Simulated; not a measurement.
```
N B
1.0
     3.36608    0.00000    0.00000
     0.00000    0.00000   -3.36608
     0.00000    3.36608    0.00000
N B
4 4
Direct
  0.25000 0.75000 0.25000
  0.75000 0.75000 0.75000
  0.75000 0.25000 0.25000
  0.25000 0.25000 0.75000
  0.50000 0.50000 0.00000
  0.00000 0.50000 0.50000
  0.00000 0.00000 0.00000
  0.50000 0.00000 0.50000
```

Space group F-43m; a cell that goes back to a database of computed crystals (as listed there, or changed since), not necessarily the ambient phase; computed pressure about 116 GPa in this cell; the program warned that a starting moment wasn't kept.

Level of theory: Kohn-Sham DFT of a periodic cell, BLYP with D4, built-in PAW.

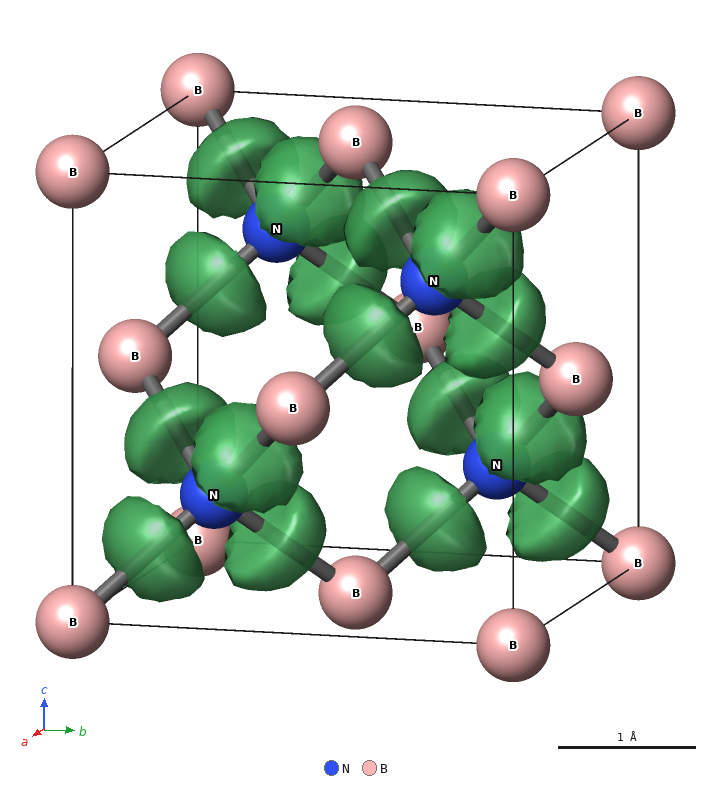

BN. Isosurface of the electron localisation function at 0.8 (green), seen slightly off an axis. Only the valence region is drawn (cores and ρ < 0.01 e/Å³ removed). Sticks mark near contacts.

Core electrons are frozen (PAW), and the valence fields are smoothed inside the atomic spheres.

What do the ELF domains correspond to?

The ELF exceeds this value in 16 regions between bonded B–N atoms (shared pairs), counted in one cell of 8 atoms. Regions shared between cells count once.

Values along some short contacts:
B–N (1.46 Å): the ELF peaks at about 0.95 between the atoms (a polar covalent bond).

Metal or insulator at this level of theory?

It is gapped, with a Kohn–Sham gap of 5.2 eV at the computed k-points (the band edges may lie off the mesh, which would make the gap smaller).

The run behind this (2 atoms in its input) took 8 s (wall time) on one thread of Arm Neoverse V2, with a peak memory of 0.27 GiB. The command was `dft run input.yaml --threads 1 --pin off --max-ram 2560MiB --backend cpu --events-out ev --progress --plain --runs-dir out`. The host was shared, so the time is rough. The program was a development build.
